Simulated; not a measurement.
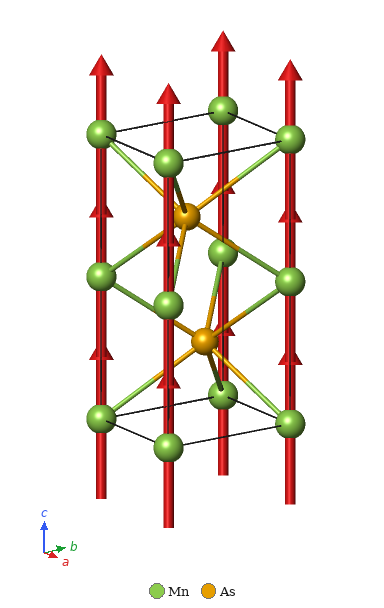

View slightly off an axis, drawn as a ball-and-stick model. The lines enclose the simulation cell; boundary atoms appear with their images. Arrows are the site magnetic moments above 0.25 μB (those induced on non-metal atoms are left out); longer means larger, and red and blue are up and down (without spin-orbit coupling the axis itself is arbitrary).

This is the state reached for MnAs. Run with an electronic-structure code, DFT PBEsol, scalar-relativistic, plane waves, PAW and these settings: a plane-wave cutoff of 420 eV, k-point mesh 12×12×8, Gaussian smearing of 0.1 eV, collinear spins.

Question: Name the magnetic order and give the moments.

Answer: Ferromagnetic (within this cell). Site moments: 2 Mn +2.1 μB. The net spin moment of the whole cell is 4.2 μB.

Source of the structure: a structure based on an entry of the Crystallography Open Database. It was relaxed at fixed volume with DFT PBEsol, scalar-relativistic, plane waves, PAW.

At this level of theory the run's own cell isn't at rest (compressed, at 7 GPa), so its distances can differ from those at equilibrium, the more so the softer the solid, and its magnetic state may change on relaxation.

Cost: a run of the PBEsol fixed-volume relaxation behind this (4 atoms in its input) took 3.6 min of wall time on one thread of Intel Xeon at 2.5 GHz (Skylake/Cascade Lake), with a peak memory of 0.63 GiB. Command: `dft run input.yaml --threads 1 --pin off --max-ram 2560MiB --backend cpu --events-out ev --progress --plain --runs-dir out`. The host was shared, and the program was a development build.
